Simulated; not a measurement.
**AlCu: one change and its effect**

System: AlCu (P4mm, 2 atoms in the cell).
Method of run 1: DFT r2SCAN, scalar-relativistic, plane waves, PAW, no spin polarisation.

The structure derives from a Materials Project entry. Text and figures count atoms from 1; the logs count them from 0 in places.

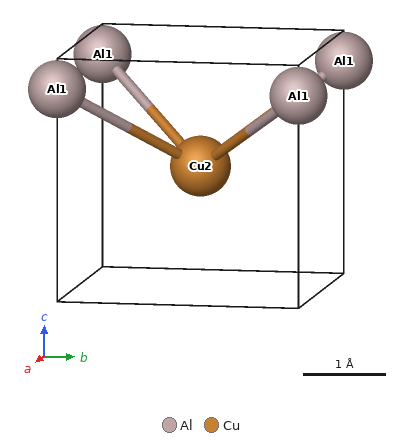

Figure 1. The structure (ball-and-stick view of the cell of the calculation, set on other vectors, seen slightly off an axis; atoms are numbered from 1 in the order of the input). Near neighbours in the crystal (not all of them lie inside the picture): Al has 4 Cu at 2.40 Å; Cu has 4 Al at 2.40 Å.

**Input file, run 1**
```yaml
crystal:
  lattice:
    - [2.997509, 0.0, 0.0]
    - [0.0, 2.997509, 0.0]
    - [0.0, 0.0, 2.997509]
  atoms:
    - { symbol: Al, position: [-0.1251038779, 0.0, 0.0] }
    - { symbol: Cu, position: [0.5, 0.5, 0.5] }
basis:
  ecutwfc: 500
kpoints:
  mp_grid: { grid: [16, 16, 16] }
hamiltonian:
  xc: r2scan
scf:
  occupations: { method: gaussian, width: 0.15 }
output:
  forces: true
  stress: true
  eigenvalues: true
```

Launched with:
```bash
dft run input.yaml --threads 1 --pin off --max-ram 2560MiB --backend cpu --events-out ev --progress --plain --runs-dir out
```

Hardware: 1 thread of AMD EPYC (Zen 3), 189 GiB of memory available, shared host.

**Output, shortened to warnings, some set-up lines, iterations and results (run 1)**
```
Basis set: ecut = 500 eV, 691 PW (Γ), exchange–correlation on 96×96×96 points (64 copies of the dense FFT grid, shifted against one another)
Symmetry: 8 space group operations
k-points: 405 of 4096 (time reversal used)
Initial density: superposition of atomic densities (neutral atoms: chi_scale 0, normalization atom), corrected by the library's trained network
[...]
SCF iter   1: F=—  HF=-7171.703638 eV  |F-HF|=—  |Δ(HF+E_count)|=         —  Δρ=2.63e-2  dr2=1.29e-1  dr2_τ=7.32e-3  ethr=1.77e-3  ⟨swp⟩=4.1  Hψ=27183  notcnv=0
SCF iter   2: F=—  HF=-7171.709278 eV  |F-HF|=—  |Δ(HF+E_count)|=   5.64e-3  Δρ=1.56e-2  dr2=3.07e-2  dr2_τ=7.40e-4  ethr=5.86e-4  ⟨swp⟩=2.0  Hψ=13322  notcnv=0  defer=19
SCF iter   3: F=—  HF=-7171.693921 eV  |F-HF|=—  |Δ(HF+E_count)|=   1.54e-2  Δρ=2.56e-3  dr2=2.29e-3  dr2_τ=1.32e-5  ethr=1.39e-4  ⟨swp⟩=2.2  Hψ=10571  notcnv=0  defer=19
SCF iter   4: F=—  HF=-7171.693081 eV  |F-HF|=—  |Δ(HF+E_count)|=   8.40e-4  Δρ=1.02e-3  dr2=1.88e-4  dr2_τ=1.30e-6  ethr=1.04e-5  ⟨swp⟩=2.0  Hψ=9264  notcnv=0  defer=19
SCF iter   5: F=—  HF=-7171.693112 eV  |F-HF|=—  |Δ(HF+E_count)|=   3.16e-5  Δρ=1.83e-4  dr2=9.82e-6  dr2_τ=2.31e-7  ethr=8.56e-7  ⟨swp⟩=2.2  Hψ=8994  notcnv=0  defer=19
SCF iter   6: F=—  HF=-7171.693110 eV  |F-HF|=—  |Δ(HF+E_count)|=   2.56e-6  Δρ=1.01e-4  dr2=3.18e-6  dr2_τ=3.00e-8  ethr=4.46e-8  ⟨swp⟩=2.2  Hψ=8525  notcnv=0  defer=19
SCF iter   7: F=—  HF=-7171.693109 eV  |F-HF|=—  |Δ(HF+E_count)|=   4.44e-7  Δρ=3.07e-5  dr2=1.84e-7  dr2_τ=5.20e-10  ethr=1.44e-8  ⟨swp⟩=2.0  Hψ=7687  notcnv=0  defer=19
SCF iter   8: F=-7171.693109 eV  HF=-7171.693109 eV  |F-HF|=7.25e-9  |Δ(HF+E_count)|=   3.57e-9  Δρ=7.84e-6  dr2=1.03e-8  dr2_τ=5.28e-11  ethr=4.55e-10  ⟨swp⟩=4.2  Hψ=19809  …
SCF 1 converged in 8 iterations: F = -7171.693109 eV  dr2 = 1.03e-8
SCF converged after 8 iterations
Free energy (F): -7171.693109 eV
Harris-Foulkes:  -7171.693109 eV  (|F-HF|=7.25e-9)
Internal energy: -7171.686882 eV  (E = F + TS)
E sigma→0 (E₀):  -7171.689996 eV
Entropy (-TS):   -0.006228 eV (-3.114 meV/atom)
Fermi energy:    12.989554 eV
--- Per-component energies (eV) ---
  E_band       = -461.296439
  E_kinetic    = 324.272134
  E_local      = -5238.831534  (includes V_loc(G=0)·N_el)
  E_nonlocal   = 401.760092
  E_hartree    = 2344.468763
  E_xc         = -121.571365
  E_vxc        = -158.018978  (∫ρ·V_xc dr)
  E_paw        = -2148.849439  (= ΣΔE_a)
  E_vpaw       = -490.135421  (= ΣTr[D̂ρ^β])
  E_aug_tail   = 0.000149  (compensation charges beyond the density's cutoff)
  E_vtau       = 10.729433  (kinetic-family band-sum trace: ∫τ·v_τ [+ j·A + Jᵃ·Aᵃ] dr)
  E_ewald      = -2732.574466
  E_core_change = -0.361216  (= ΣΔE_core)
  E_smearing   = -0.006228  (= −TS)
  E_closure    = 0.000000  (closes the sum)
  Σ components = -7171.693109   (vs F -7171.693109, Δ=0.00e0)
--- Forces (eV/Å), atoms counted from 1 ---
  atom   1  Al     1.47897712     0.00000000     0.00000000
  atom   2  Cu    -1.47901136     0.00000000     0.00000000
  max |Σ_I F_I| component: 3.42e-5 eV/Å
--- Stress (GPa, compression-positive) ---
       -1.859414      -0.000000       0.000000
       -0.000000       2.988758       0.000000
        0.000000       0.000000       2.988758
  P = ⅓ Tr σ = 1.3727 GPa (13.727 kbar)
```

Run 2 used a changed input.

**The two runs side by side**

| quantity | run 1 | run 2 |
| --- | --- | --- |
| outcome | converged | converged |
| free energy per atom (eV) | −3585.8466 | −3585.7398 |
| energy per atom, smearing taken to zero (eV) | −3585.8450 | −3585.7383 |
| gap on the mesh (eV) | 0.00 | 0.00 |
| pressure (GPa) | 1.37 | 6.00 |
| largest force (eV/Å) | 1.479 | 1.930 |
| SCF iterations | 8 | 8 |
| irreducible k-points | 405 | 405 |
| plane waves at Γ | 691 | 691 |
| wall time (shared host) | 53 s | 58 s |

Which change of the input explains these differences?

The change (lines with − go, lines with + come):
```diff
-    - { symbol: Al, position: [-0.1251038779, 0.0, 0.0] }
+    - { symbol: Al, position: [0.1668051706, 0.0, 0.0] }
```

With the same functional and potentials, run 2 lies 106.8 meV per atom higher. The pressure goes from 1.37 to 6.00 GPa. The largest force goes from 1.479 to 1.930 eV/Å. The number of SCF iterations is the same.

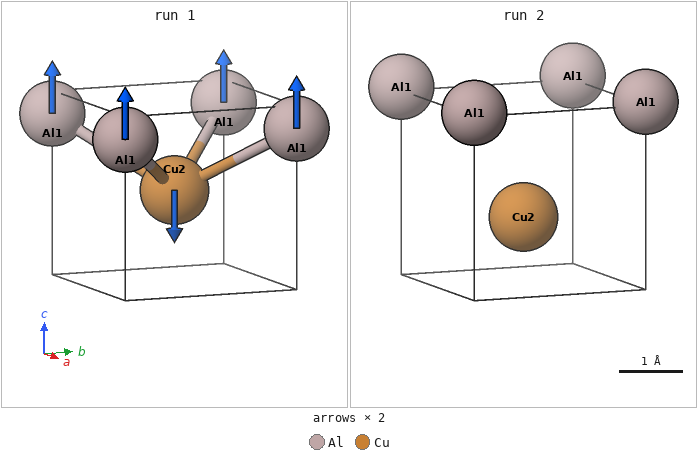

Figure 2. The two input geometries at one scale (ball-and-stick view of the cell of the calculation, set on other vectors, seen slightly off an axis). The blue arrows on the first give the shifts of the atoms relative to the cell, magnified 2 times. The largest moves, 0.44 Å, are those of Al1 and Cu2. By element the largest moves are Al 0.44 Å, Cu 0.44 Å. The cell stays as it was. Among the contacts that change: Al1–Cu2 2.399 → 2.913 Å.

**Output, shortened to warnings, some set-up lines, iterations and results (run 2)**
```
Basis set: ecut = 500 eV, 691 PW (Γ), exchange–correlation on 96×96×96 points (64 copies of the dense FFT grid, shifted against one another)
Symmetry: 8 space group operations
k-points: 405 of 4096 (time reversal used)
Initial density: superposition of atomic densities (neutral atoms: chi_scale 0, normalization atom), corrected by the library's trained network
[...]
SCF iter   1: F=—  HF=-7171.488320 eV  |F-HF|=—  |Δ(HF+E_count)|=         —  Δρ=2.58e-2  dr2=1.23e-1  dr2_τ=8.30e-3  ethr=1.77e-3  ⟨swp⟩=4.2  Hψ=27254  notcnv=0
SCF iter   2: F=—  HF=-7171.494592 eV  |F-HF|=—  |Δ(HF+E_count)|=   6.27e-3  Δρ=1.47e-2  dr2=2.72e-2  dr2_τ=7.18e-4  ethr=5.57e-4  ⟨swp⟩=2.0  Hψ=13324  notcnv=0  defer=20
SCF iter   3: F=—  HF=-7171.480297 eV  |F-HF|=—  |Δ(HF+E_count)|=   1.43e-2  Δρ=2.64e-3  dr2=2.31e-3  dr2_τ=1.39e-5  ethr=1.24e-4  ⟨swp⟩=2.3  Hψ=10751  notcnv=0  defer=20
SCF iter   4: F=—  HF=-7171.479500 eV  |F-HF|=—  |Δ(HF+E_count)|=   7.96e-4  Δρ=9.57e-4  dr2=1.65e-4  dr2_τ=1.25e-6  ethr=1.05e-5  ⟨swp⟩=2.0  Hψ=9185  notcnv=0  defer=20
SCF iter   5: F=—  HF=-7171.479534 eV  |F-HF|=—  |Δ(HF+E_count)|=   3.38e-5  Δρ=1.76e-4  dr2=9.22e-6  dr2_τ=2.21e-7  ethr=7.50e-7  ⟨swp⟩=2.1  Hψ=8708  notcnv=0  defer=20
SCF iter   6: F=—  HF=-7171.479527 eV  |F-HF|=—  |Δ(HF+E_count)|=   6.61e-6  Δρ=9.82e-5  dr2=2.98e-6  dr2_τ=2.70e-8  ethr=4.19e-8  ⟨swp⟩=2.1  Hψ=8524  notcnv=0  defer=20
SCF iter   7: F=—  HF=-7171.479527 eV  |F-HF|=—  |Δ(HF+E_count)|=   3.89e-7  Δρ=2.83e-5  dr2=1.57e-7  dr2_τ=4.75e-10  ethr=1.36e-8  ⟨swp⟩=2.1  Hψ=7827  notcnv=0  defer=20
SCF iter   8: F=-7171.479527 eV  HF=-7171.479527 eV  |F-HF|=6.67e-9  |Δ(HF+E_count)|=   2.93e-9  Δρ=7.59e-6  dr2=9.66e-9  dr2_τ=4.82e-11  ethr=4.55e-10  ⟨swp⟩=4.2  Hψ=19682  …
SCF 1 converged in 8 iterations: F = -7171.479527 eV  dr2 = 9.66e-9
SCF converged after 8 iterations
Free energy (F): -7171.479527 eV
Harris-Foulkes:  -7171.479527 eV  (|F-HF|=6.67e-9)
Internal energy: -7171.473513 eV  (E = F + TS)
E sigma→0 (E₀):  -7171.476520 eV
Entropy (-TS):   -0.006014 eV (-3.007 meV/atom)
Fermi energy:    12.933923 eV
--- Per-component energies (eV) ---
  E_band       = -463.200320
  E_kinetic    = 324.948152
  E_local      = -5249.411823  (includes V_loc(G=0)·N_el)
  E_nonlocal   = 402.024636
  E_hartree    = 2348.517085
  E_xc         = -121.797652
  E_vxc        = -158.390023  (∫ρ·V_xc dr)
  E_paw        = -2148.923097  (= ΣΔE_a)
  E_vpaw       = -490.190236  (= ΣTr[D̂ρ^β])
  E_aug_tail   = 0.000149  (compensation charges beyond the density's cutoff)
  E_vtau       = 10.794166  (kinetic-family band-sum trace: ∫τ·v_τ [+ j·A + Jᵃ·Aᵃ] dr)
  E_ewald      = -2726.469745
  E_core_change = -0.361216  (= ΣΔE_core)
  E_smearing   = -0.006014  (= −TS)
  E_closure    = -0.000000  (closes the sum)
  Σ components = -7171.479527   (vs F -7171.479527, Δ=0.00e0)
--- Forces (eV/Å), atoms counted from 1 ---
  atom   1  Al    -1.93031316    -0.00000000     0.00000000
  atom   2  Cu     1.93035154     0.00000000     0.00000000
  max |Σ_I F_I| component: 3.84e-5 eV/Å
--- Stress (GPa, compression-positive) ---
        0.074518      -0.000000       0.000000
       -0.000000       8.967886       0.000000
        0.000000       0.000000       8.967886
  P = ⅓ Tr σ = 6.0034 GPa (60.034 kbar)
```
